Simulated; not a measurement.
System: Cu (space group I4/mmm).

How it was computed, with an electronic-structure code: plane-wave DFT, no spin polarisation; energies at scaled volumes of the given cell, shape and fractions fixed, counted from the fit's minimum, third-order Birch-Murnaghan fit. All runs: no spin polarisation.

k mesh 13×13×13; occupations Fermi–Dirac; smearing width 0.05 eV; potentials built-in PAW.

Settings that differ: r2SCAN: density cutoff 2000 eV, wave cutoff 500 eV; LDA: density cutoff 1680 eV, wave cutoff 420 eV.

Describe the result: the energy against volume, with one curve for each functional. The cases: r2SCAN; LDA.

The fitted equilibrium volumes, smallest first, are LDA 10.93, r2SCAN 11.48 Å³/atom. The fitted bulk moduli, smallest first, are r2SCAN 160.3, LDA 185.9 GPa.

r2SCAN:
```json
{"volume (Å³/atom)": "10.77", "energy (meV/atom)": "25.00"}
{"volume (Å³/atom)": "11.00", "energy (meV/atom)": "10.98"}
{"volume (Å³/atom)": "11.23", "energy (meV/atom)": "2.88"}
{"volume (Å³/atom)": "11.46", "energy (meV/atom)": "0.02"}
{"volume (Å³/atom)": "11.69", "energy (meV/atom)": "1.80"}
{"volume (Å³/atom)": "11.92", "energy (meV/atom)": "7.68"}
{"volume (Å³/atom)": "12.15", "energy (meV/atom)": "17.19"}
```

LDA:
```json
{"volume (Å³/atom)": "10.77", "energy (meV/atom)": "1.39"}
{"volume (Å³/atom)": "11.00", "energy (meV/atom)": "0.25"}
{"volume (Å³/atom)": "11.23", "energy (meV/atom)": "4.49"}
{"volume (Å³/atom)": "11.46", "energy (meV/atom)": "13.44"}
{"volume (Å³/atom)": "11.69", "energy (meV/atom)": "26.57"}
{"volume (Å³/atom)": "11.92", "energy (meV/atom)": "43.35"}
{"volume (Å³/atom)": "12.15", "energy (meV/atom)": "63.35"}
```

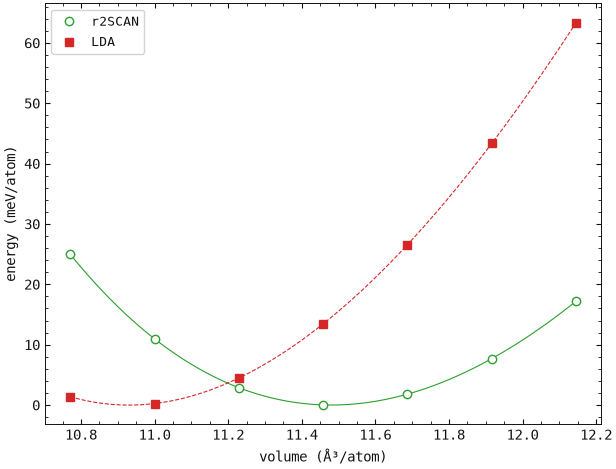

Limits of the calculation: the atomic fractions, and in a volume scan the shape, are frozen while scaling, which makes layered, chain and framework solids too stiff.

Wall times: LDA single point (7 runs), 1.8 to 2.7 s each; r2SCAN single point (7 runs), 3.3 to 5 s each; LDA equation of state, 15 s; r2SCAN equation of state, 28 s. They ran on 2 threads of AMD EPYC 7R43 (Zen 3). This isn't a like-for-like benchmark. The hosts were shared, and the program was a development build.
